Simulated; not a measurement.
System: wurtzite CdTe, space group P6_3mc (No. 186), 4 atoms in the cell, relaxed with r2SCAN; a = 4.634 Å, c = 7.596 Å (hexagonal axes). Run without spin-orbit coupling: PBE, built-in PAW set, 6×6×4 k mesh, 420 eV cutoff, Fermi-Dirac smearing of 0.02 eV. Run with it: PBE, built-in PAW set, 6×6×4 k mesh, 420 eV cutoff, Fermi-Dirac smearing of 0.02 eV. Neither carries moments.

Without spin-orbit coupling the direct gap is 0.70 eV at Γ.

Question: What does spin-orbit coupling change near the gap?

Answer: Without it a twofold level lies 0.066 eV above a single one. The coupling mixes them into three pairs, the lower two 0.044 and 0.770 eV under the top one. The vertical gap goes from 0.70 to 0.43 eV at Γ. The smallest gap over all k points computed narrows from 0.70 eV (valence top at Γ, conduction bottom at Γ) to 0.43 eV.

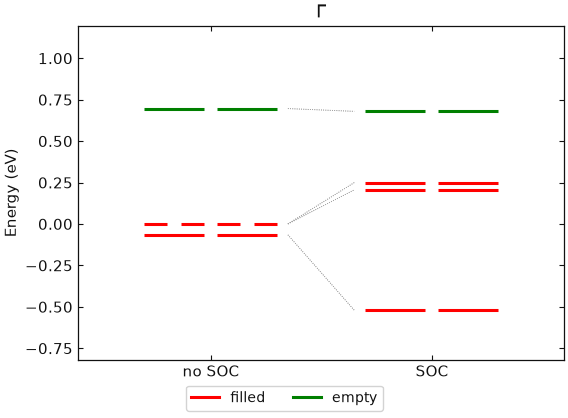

Levels at Γ, each bar one state with spin counted. Zero is the valence top without spin-orbit coupling, and the two sets are aligned on the mean of the six top valence states at Γ.

LDA, GGA and most meta-GGA functionals understate gaps. The usual form of CdTe is zincblende.

Cost: of two timed runs behind this (inputs of 4 atoms), the shorter took 3.1 s of wall time and the longer 82 s, on 2 to 4 threads of AMD EPYC 7R43 (Zen 3) or Arm Neoverse N1. Of these: PBE single point, 3.1 s on 4 threads. The hosts were shared, and the program was a development build.
